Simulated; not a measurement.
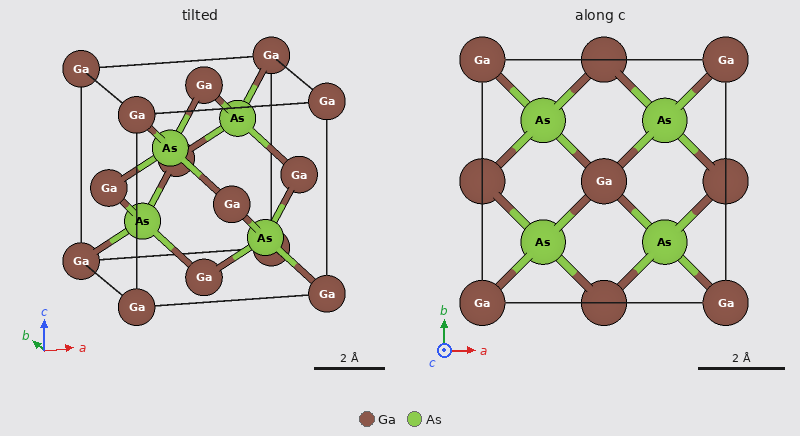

Ball-and-stick model, viewed slightly off an axis and along the c axis. The parallelepiped is the conventional unit cell.

GaAs, zinc blende (sphalerite type), space group F-43m (No. 216), a = 5.666 Å, b = 5.666 Å, c = 5.666 Å, α = 90.00°, β = 90.00°, γ = 90.00°. The model was built from a structure as deposited in the Crystallography Open Database. Earlier steps of the study may have refined or changed the cell and positions. An electronic-structure calculation with the program was run on it.

This one geometry was computed with an electronic-structure code (DFT, plane waves, PAW) at six levels of theory: PBE, r2SCAN, PBE0, PBE with spin-orbit coupling, Hartree-Fock and LDA. It was relaxed beforehand with r2SCAN.

Q: Which level gives the highest pressure at this volume, and what does that say about its equilibrium volume?

A: Highest: Hartree-Fock (4.1 GPa), which points to the largest equilibrium volume. Lowest, with the smallest volume: LDA (-2.3 GPa). Levels within 0.5 GPa of each other can't be told apart.

Q: How does the band gap change with the level of theory?

A: LDA: a gap of 0.23 eV, direct; PBE with spin-orbit coupling: a gap of 0.36 eV, direct; PBE: a gap of 0.47 eV, direct; r2SCAN: a gap of 0.96 eV, direct; PBE0: a gap of 1.95 eV, direct; Hartree-Fock: a gap of 7.12 eV, indirect.

Q: Collect the results in a table.

A:
| level | cutoff (eV) | k-mesh of the run's cell | gap (eV) | pressure (GPa) |
| --- | --- | --- | --- | --- |
| PBE | 420 | 8×8×8 | 0.47 | 2.8 |
| r2SCAN | 500 | 8×8×8 | 0.96 | 0.0 |
| PBE0 | 420 | 6×6×6 | 1.95 | 0.4 |
| PBE with spin-orbit coupling | 420 | 8×8×8 | 0.36 | 2.8 |
| Hartree-Fock | 420 | 6×6×6 | 7.12 | 4.1 |
| LDA | 420 | 8×8×8 | 0.23 | -2.3 |

Gaps are taken on the k-mesh or band path of each run.

Timing: 6 timed runs behind this (inputs of 2 atoms) took 0.9 to 47 s of wall time each (median 2.8 s), on 2 threads (processor not recorded). Among them: LDA single point, 0.9 s; PBE band structure, 1.3 s; r2SCAN single point, 1.9 s; PBE0 single point, 38 s. Launch command: `dft run input.yaml --threads 2 --pin off --max-ram 2211MiB --backend cpu --events-out ev --progress --plain --runs-dir out`. The times give a sense of scale, and aren't a controlled comparison. The program was a development build.
